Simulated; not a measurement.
**Energy of BN along a strain of the cell**

System: BN (2 atoms in the cell).
Method: DFT PBE, scalar-relativistic, plane waves, PAW, no spin polarisation.

The 5 runs differ only in the geometry, by a strain of the cell at fixed fractional positions. Against run 3, the strain is εxx = η and εyy = η. The structure derives from a Materials Project entry.

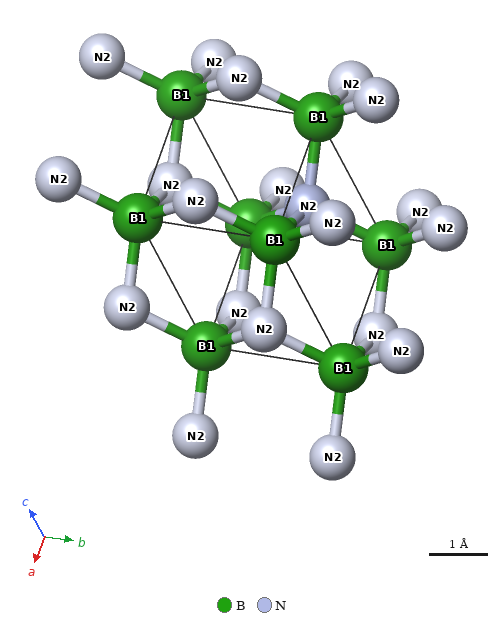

Figure 1. The structure of run 3 (ball-and-stick view of the reduced cell, seen at an oblique angle; neighbours outside the cell are drawn fainter; atoms are numbered from 1 in the order of the input).

## Input of run 3
```yaml
crystal:
  lattice:
    - [0.0, 1.813001, 1.840196015]
    - [1.813001, 0.0, 1.840196015]
    - [1.813001, 1.813001, 0.0]
  atoms:
    - { symbol: B, position: [0.0, 0.0, 0.0] }
    - { symbol: "N", position: [0.75, 0.75, 0.75] }
basis:
  ecutwfc: 420
kpoints:
  mp_grid: { grid: [12, 12, 12] }
hamiltonian:
  xc: pbe
scf:
  occupations: { method: gaussian, width: 0.05 }
output:
  forces: true
  stress: true
  eigenvalues: true
```

Run 4 differs from it as follows:
```diff
-    - [0.0, 1.813001, 1.840196015]
-    - [1.813001, 0.0, 1.840196015]
-    - [1.813001, 1.813001, 0.0]
+    - [0.0, 1.840196015, 1.840196015]
+    - [1.840196015, 0.0, 1.840196015]
+    - [1.840196015, 1.840196015, 0.0]
```

## Results, with one run withheld

```tsv
run	strain parameter η (%)	free energy per atom, from the lowest run given (meV)	pressure (GPa)	gap on the mesh (eV)
1	−3.0000	27.06	18.10	4.08
2	−1.5000	4.97	5.43	4.20
3	0.0000	0.00	−5.76	4.31
4	1.5000	?	?	?
5	3.0000	35.45	−24.26	4.14
```

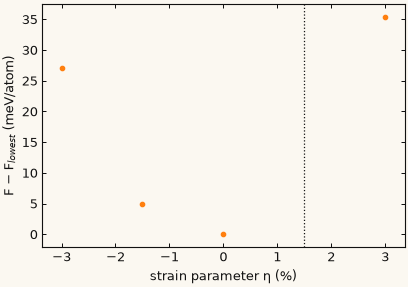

Figure 2. Free energy per atom of the runs given; the dotted line marks run 4.

Estimate the energy of run 4 from the others.

A quadratic polynomial in the coordinate, fitted to the 4 runs given, misses them by at most 0.43 meV per atom. With x = η + 0.3750, it reads F = −0.37098 − 1.1927 x + 3.5029 x² (meV per atom). At run 4 it gives 9.71 meV per atom, and the run itself gives 10.65. The fit has its minimum at η = −0.2048 %. The gap on the mesh lies between 4.08 eV (run 1) and 4.41 eV (run 4); run 4 has 4.41 eV. These are gaps of this functional on this mesh, which can miss the band edges; they aren't the measured gap.

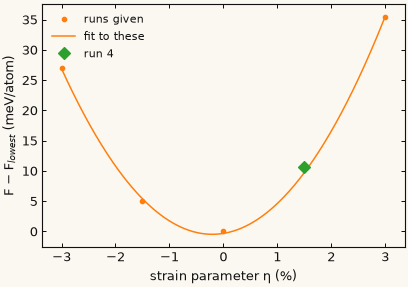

Figure 3. The fit and the withheld run.

## Output, shortened to warnings, some set-up lines, iterations and results (run 4)
```
Basis set: ecut = 420 eV, 259 PW (Γ), exchange–correlation on 36×36×36 points (8 copies of the dense FFT grid, shifted against one another)
Symmetry: 24 space group operations
k-points: 72 of 1728 (time reversal used)
Initial density: superposition of atomic densities (neutral atoms: chi_scale 0, normalization atom), corrected by the library's trained network
[...]
SCF iter   1: F=—  HF=-542.247618 eV  |F-HF|=—  |Δ(HF+E_count)|=         —  Δρ=1.93e-3  dr2=2.71e-4  ethr=1.77e-3  ⟨swp⟩=4.4  Hψ=3643  notcnv=0
SCF iter   2: F=—  HF=-542.247678 eV  |F-HF|=—  |Δ(HF+E_count)|=   6.06e-5  Δρ=9.48e-4  dr2=3.60e-5  ethr=3.39e-6  ⟨swp⟩=2.3  Hψ=1426  notcnv=0
SCF iter   3: F=—  HF=-542.247706 eV  |F-HF|=—  |Δ(HF+E_count)|=   2.75e-5  Δρ=4.57e-4  dr2=6.86e-6  ethr=4.50e-7  ⟨swp⟩=2.0  Hψ=779  notcnv=0
SCF iter   4: F=—  HF=-542.247720 eV  |F-HF|=—  |Δ(HF+E_count)|=   1.37e-5  Δρ=1.26e-4  dr2=4.85e-7  ethr=8.58e-8  ⟨swp⟩=2.0  Hψ=865  notcnv=0
SCF iter   5: F=-542.247721 eV  HF=-542.247721 eV  |F-HF|=3.49e-8  |Δ(HF+E_count)|=   1.24e-6  Δρ=2.09e-5  dr2=1.34e-8  ethr=6.07e-9  ⟨swp⟩=2.9  Hψ=918  notcnv=0
SCF iter   6: F=-542.247721 eV  HF=-542.247721 eV  |F-HF|=2.17e-10  |Δ(HF+E_count)|=   3.70e-8  Δρ=1.60e-6  dr2=7.60e-11  ethr=1.68e-10  ⟨swp⟩=1.7  Hψ=1795  notcnv=0
SCF 1 converged in 6 iterations: F = -542.247721 eV  dr2 = 7.60e-11
SCF converged after 6 iterations
Free energy (F): -542.247721 eV
Harris-Foulkes:  -542.247721 eV  (|F-HF|=2.17e-10)
Internal energy: -542.247721 eV  (E = F + TS)
E sigma→0 (E₀):  -542.247721 eV
Fermi energy:    12.539498 eV
--- Per-component energies (eV) ---
  E_band       = 21.786661
  E_kinetic    = 182.493882
  E_local      = -180.590719  (includes V_loc(G=0)·N_el)
  E_nonlocal   = 56.163246
  E_hartree    = 50.514392
  E_xc         = -92.667311
  E_vxc        = -115.206128  (∫ρ·V_xc dr)
  E_paw        = -206.144323  (= ΣΔE_a)
  E_vpaw       = -22.102439  (= ΣTr[D̂ρ^β])
  E_aug_tail   = 0.000098  (compensation charges beyond the density's cutoff)
  E_ewald      = -352.016986
  E_smearing   = -0.000000  (= −TS)
  E_closure    = 0.000000  (closes the sum)
  Σ components = -542.247721   (vs F -542.247721, Δ=0.00e0)
--- Forces (eV/Å), atoms counted from 1 ---
  atom   1  B     -0.00000000     0.00000000    -0.00000000
  atom   2  N      0.00000000    -0.00000000    -0.00000000
  max |Σ_I F_I| component: 5.37e-16 eV/Å
--- Stress (GPa, compression-positive) ---
      -15.609643      -0.000000      -0.000000
       -0.000000     -15.609643       0.000000
       -0.000000       0.000000     -15.609643
  P = ⅓ Tr σ = -15.6096 GPa (-156.096 kbar)
```

Time and hardware: 5 timed runs behind this (PBE single point; inputs of 2 atoms) took 0.81 to 1.7 s of wall time each (median 1.6 s), on one thread (processor not recorded). The program was a development build.
